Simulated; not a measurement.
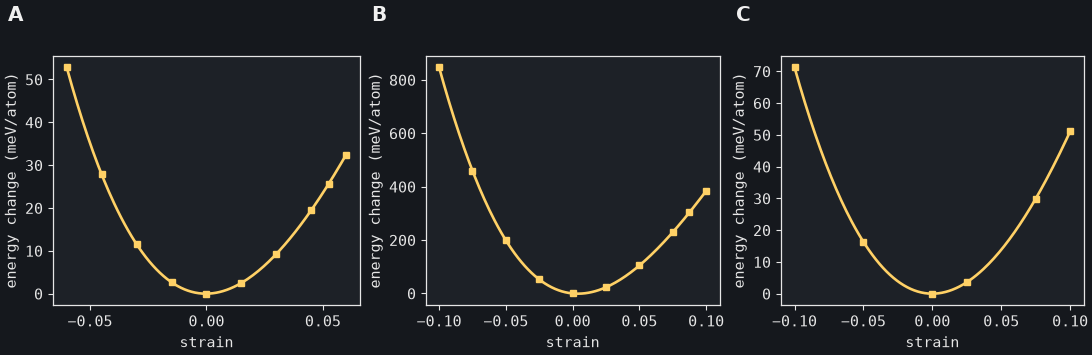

Each panel shows the energy change against strain for one of these solids: CaF₂, Pmc2_1 (No. 26), 14.1 Å³/atom, strain pattern [1, 0, 0, 0, 0, 0]; Mo, P6/mmm (No. 191), 16.6 Å³/atom, strain pattern [1, 1, 0, 0, 0, 0]; SnSe, Fm-3m (No. 225), 27.3 Å³/atom, strain pattern [1, 0, 0, 0, 0, 0].

Calculation: homogeneous strain of a crystal along one Voigt pattern with engineering shear, fractional coordinates fixed, by plane-wave density functional theory with PAW datasets, free energies less that of the undisturbed cell, pressure positive in compression; scalar-relativistic. Level: r2SCAN, no spin polarisation.

Q: Match the panels to the solids.

A: A is SnSe (energy change from 0.00 meV/atom to 52.85 meV/atom); B is Mo (energy change from 0 meV/atom to 847 meV/atom); C is CaF₂ (energy change from 0.00 meV/atom to 71.28 meV/atom).

For Mo, limits of the calculation: reference crystal is not relaxed.

For SnSe, limits of the calculation: reference crystal is not relaxed.

Time and hardware: 26 of the runs behind this (r2SCAN single point) took 7.8 to 27 s of wall time each (median 14 s), on one thread of various AMD EPYC and Intel Xeon processors. The hosts were shared with other jobs. The program was a development build.
